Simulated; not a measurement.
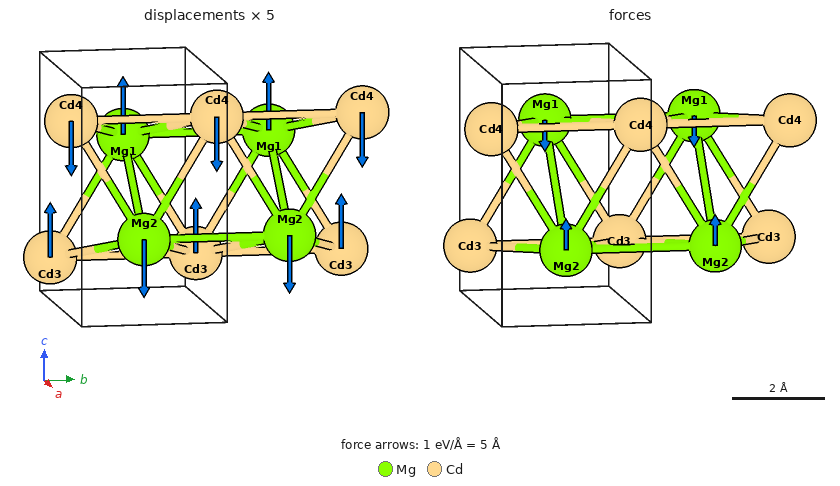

Left: a symmetric starting cell of MgCd, with blue arrows for the displacements applied to it (without the part that the change of the cell carries along). Right: the displaced structure with the computed forces. Besides, the cell is strained by +2.5 % along b, +1.6 % along c, +0.5 % along a (volume +4.7 %). Style: ball-and-stick. Shown: the cell of the calculation, repeated 1 × 2 × 1 with one cell outlined, slightly off an axis.

All numbers below come from DFT PBE, scalar-relativistic, plane waves, PAW. Settings: plane-wave cutoff 420 eV; k-point mesh 8 × 14 × 8; occupations gaussian; smearing width 0.1 eV; no spin polarisation.

How do the forces relate to the distortion?

Atoms are displaced by up to 0.26 Å (root mean square over those that move 0.25 Å) relative to the cell: Cd3 0.25 Å along +c, Mg2 0.26 Å along −c. No relaxation follows. The starting cell wasn't computed here and needn't be at equilibrium, so the pressure needn't be due to the change alone. Among the bonded contacts that change: Mg–Mg 3.155 → 3.528 Å, Cd–Cd 3.123 → 3.471 Å, Mg–Mg 3.227 → 3.308 Å, Cd–Cd 3.227 → 3.308 Å. The space group stays Pmma (No. 51). The pressure is −0.9 GPa (not all of it need come from the change, since the unchanged cell can be under pressure at this level too). The principal stresses (compression positive) are −0.1 GPa along a, −0.7 GPa along b, −1.9 GPa along c. The largest forces, 0.14 eV/Å, act on Mg1 and Mg2; on Mg1 it points along −c. The forces point partly back along the displacements (cosine −0.68).

Time and hardware: the PBE single point behind this (4 atoms in its input) took 62 s of wall time on one thread (processor not recorded). Command: `dft run input.yaml --threads 1 --pin off --max-ram 1331MiB --backend cpu --events-out ev --progress --plain --runs-dir out`. The program was a development build.
